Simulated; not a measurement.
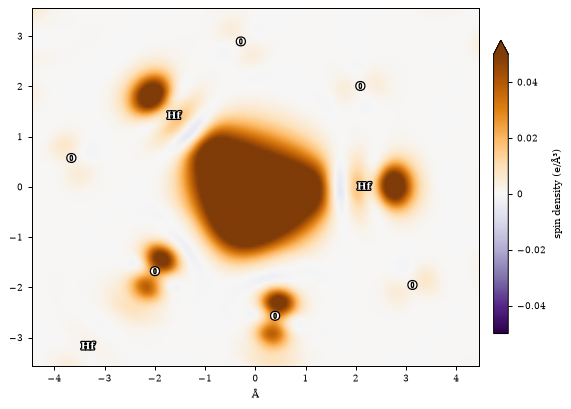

An oxygen vacancy in HfO2 (48-site supercell, charge +1 at the neutral defect's positions). Spin density (up less down): a map on a plane through the defect site (centre) and two of its neighbours; periodic copies of the defect may show near the edges.

Host space group P2_12_12; k mesh 2×2×2, Gaussian smearing of 0.05 eV; spin-polarised; the charge is compensated by a uniform background, with no correction for the cell's size. The host cell comes from a database of computed structures, not from a measurement. Periodic copies of the defect are only 8.7 Å apart, so its states may overlap. The defect started at one place with small seeded moments; other sites and spin states weren't tried.

Method: DFT PBE, scalar-relativistic, plane waves, PAW.

Core electrons are frozen (PAW), so the fields are smoothed inside the atomic spheres.

How large is the moment, and where does it sit?

Answer. The supercell carries 1.0 μB. The unpaired spin has much of its density in the empty site itself. Atomic cells share that density out among the neighbours: about 60 % lies on the four atoms within 2.2 Å of the site, out of 47. The largest shares are on four Hf atoms 2.2 Å from the site (60 % together).

Run times: 4.4 min (charged defect) and 20 s (perfect supercell), on 4 threads of Intel(R) Xeon(R) Platinum 8259CL CPU @ 2.50GHz (Skylake/Cascade Lake), with other jobs on the host.
